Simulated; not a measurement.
K2PdC2

The calculation's input:

```
crystal:
  lattice:
    - [5.1181840614, 0.0, 0.0]
    - [-2.5590920307, 4.4324774185, 0.0]
    - [0.0, 0.0, 5.25813718]
  atoms:
    - { symbol: K, position: [0.66666667, 0.33333333, 0.72019821] }
    - { symbol: K, position: [0.33333333, 0.66666667, 0.27980179] }
    - { symbol: Pd, position: [0.0, 0.0, 0.0] }
    - { symbol: C, position: [0.0, 0.0, 0.62019678] }
    - { symbol: C, position: [0.0, 0.0, 0.37980322] }
basis:
  ecutwfc: 420
kpoints:
  mp_grid: { grid: [6, 6, 6] }
hamiltonian:
  xc: pbe
scf:
  occupations: { method: gaussian, width: 0.02 }
output:
  forces: true
  stress: true
  eigenvalues: true
  write_density: true
  write_potential: true
  elf: true
  volumetric_format: npy
relax:
  adjacent_minimum: "off"
  f_tol: 0.005
  max_steps: 80
  cell: { stress_tol: 0.05 }
```

Launched as:

```sh
dft run input.yaml --threads 4 --pin off --max-ram 9216MiB --backend cpu --events-out ev --progress --plain --runs-dir out
```

Below, planes, directions and counts refer to the conventional cell (a = 5.19 Å, b = 5.19 Å, c = 5.28 Å, α = 90.00°, β = 90.00°, γ = 120.00°).

The fields are those of the relaxed geometry.

Space group P-3m1; a structure from a database of computed crystals, not necessarily the ambient phase.

Computed with an electronic-structure code, DFT PBE, scalar-relativistic, plane waves, PAW.

The density is the valence pseudo-density of a PAW calculation; it isn't the true density close to the nuclei.

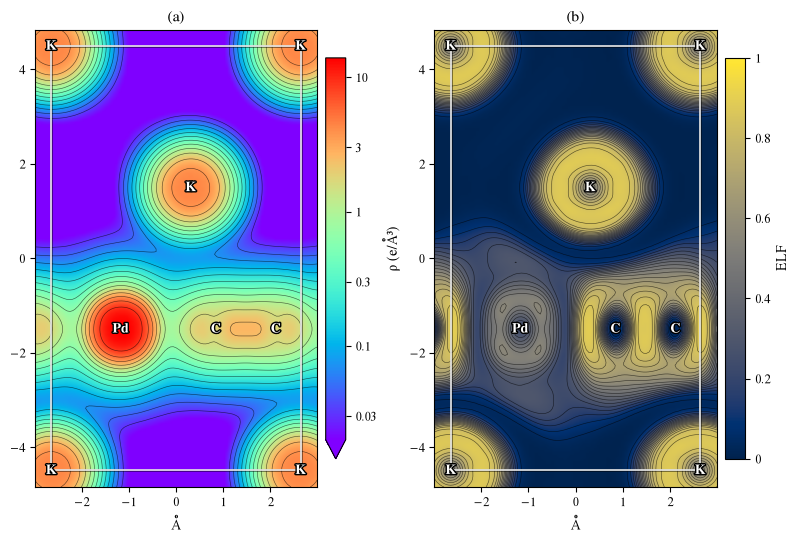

Figure 1. (a) valence charge density (pseudo); (b) ELF on the (110) plane of the conventional cell.

**Interpret the plot.**

Atoms in the plane: K, Pd and C.
C–C (1.27 Å): ρ is about 2.6 e/Å³ halfway; the ELF peaks at about 0.90 between the atoms.
Pd–C (2.01 Å): ρ at the midpoint is about 0.89 e/Å³; the ELF peaks at about 0.90 in the valence shell of C, 0.6 Å from its nucleus, and is about 0.25 at the midpoint.
K–C (3.04 Å): ρ is about 0.08 e/Å³ halfway; the ELF is about 0.05 at the midpoint: no shared electron pair shows on this line.
K–C (3.49 Å): the density is about 0.07 e/Å³ at the midpoint, with its minimum of 0.06 e/Å³ about 1.6 Å from K; the ELF is about 0.15 at the midpoint (no shared electron pair shows on this line).
Between the atoms the lowest density in this plane is 0.005 e/Å³.
The features right at K and Pd lie inside the PAW spheres, where the map follows smoothed inner orbitals and isn't to be read closely.

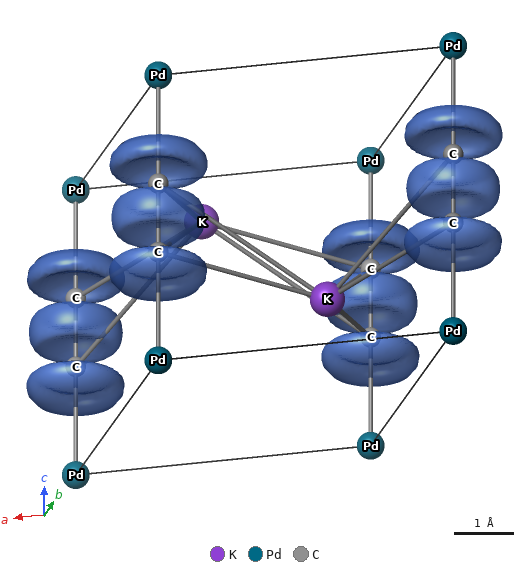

Figure 2. Isosurface of the ELF at 0.75 (blue), seen at an oblique angle. Only the valence region is drawn (cores and ρ < 0.01 e/Å³ removed). Sticks mark near contacts.

**Describe the localisation domains.**

At this value the surface marks out one region between bonded C–C atoms (shared pairs) and two lobes of the valence shell of C pointing towards Pd (polar bonds), counted in one cell of 5 atoms. Regions shared between cells count once.

**Does the calculation make it a metal, or give it a gap?**

It is gapped, with a Kohn–Sham gap of 1.4 eV on the k-point mesh, an upper bound to the gap of this method.

Time and hardware: the PBE cell relaxation behind this (5 atoms in its input) took 4.2 s (wall time) on 4 threads (processor not recorded). The program was a development build.
